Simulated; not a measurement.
Consider TiAl2.

```yaml
crystal:
  lattice:
    - [3.96865, 0.00000, 0.00000]
    - [0.00000, 3.96865, 0.00000]
    - [0.00000, 0.00000, 24.30836]
  atoms:
    - { symbol: Ti, position: [0.00000, 0.50000, 0.17212] }
    - { symbol: Ti, position: [0.50000, 0.00000, 0.67212] }
    - { symbol: Ti, position: [0.50000, 0.50000, 0.42212] }
    - { symbol: Ti, position: [0.00000, 0.00000, 0.92212] }
    - { symbol: Ti, position: [0.00000, 0.50000, 0.32788] }
    - { symbol: Ti, position: [0.50000, 0.00000, 0.82788] }
    - { symbol: Ti, position: [0.00000, 0.00000, 0.07788] }
    - { symbol: Ti, position: [0.50000, 0.50000, 0.57788] }
    - { symbol: Al, position: [0.00000, 0.00000, 0.41351] }
    - { symbol: Al, position: [0.50000, 0.50000, 0.91351] }
    - { symbol: Al, position: [0.00000, 0.00000, 0.25012] }
    - { symbol: Al, position: [0.50000, 0.50000, 0.75012] }
    - { symbol: Al, position: [0.50000, 0.50000, 0.24988] }
    - { symbol: Al, position: [0.00000, 0.00000, 0.74988] }
    - { symbol: Al, position: [0.50000, 0.00000, 0.33649] }
    - { symbol: Al, position: [0.00000, 0.50000, 0.83649] }
    - { symbol: Al, position: [0.50000, 0.00000, 0.16351] }
    - { symbol: Al, position: [0.00000, 0.50000, 0.66351] }
    - { symbol: Al, position: [0.50000, 0.00000, 0.49988] }
    - { symbol: Al, position: [0.00000, 0.50000, 0.99988] }
    - { symbol: Al, position: [0.50000, 0.00000, 0.00012] }
    - { symbol: Al, position: [0.00000, 0.50000, 0.50012] }
    - { symbol: Al, position: [0.50000, 0.50000, 0.08649] }
    - { symbol: Al, position: [0.00000, 0.00000, 0.58649] }
```

Space group I4₁/amd; a cell that goes back to a database of computed crystals (as listed there, or changed since), not necessarily the ambient phase; computed without spin polarisation.

All numbers below come from DFT PBE, scalar-relativistic, plane waves, PAW.

> Predict the valence pseudo-density and electron localisation function between the atoms.

Al–Al (2.73 Å): ρ is about 0.24 e/Å³ halfway; the ELF peaks at about 0.70 between the atoms.
Ti–Al (2.74 Å): ρ at the midpoint is about 0.23 e/Å³; the ELF is about 0.40 at the midpoint.
Ti–Ti (3.03 Å): ρ is about 0.19 e/Å³ halfway; the ELF is about 0.35 at the midpoint.
Ti–Al (2.88 Å): the density is about 0.2 e/Å³ at the midpoint; the ELF is about 0.40 at the midpoint.

> Metal or insulator at this level of theory?

It is metallic or semimetallic at this level of theory: no gap opens.

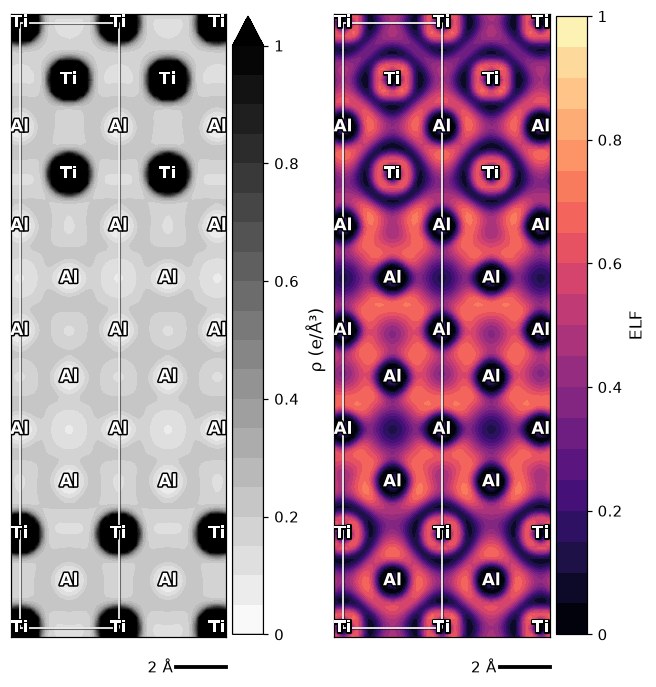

Computed valence pseudo-density and electron localisation function on the (100) plane of the conventional cell, in this order. 

In a PAW calculation such maps are meaningful between the atoms, not at the nuclei.

Cost: a run of the PBE cell relaxation behind this (12 atoms in its input) took 3.1 min (wall time) on 2 threads of Intel Xeon Platinum 8375C (Ice Lake), with a peak memory of 1.3 GiB. Command: `dft run input.yaml --threads 2 --pin off --max-ram 5120MiB --backend cpu --events-out ev --progress --plain --runs-dir out`. The host was shared with other jobs. The program was a development build.
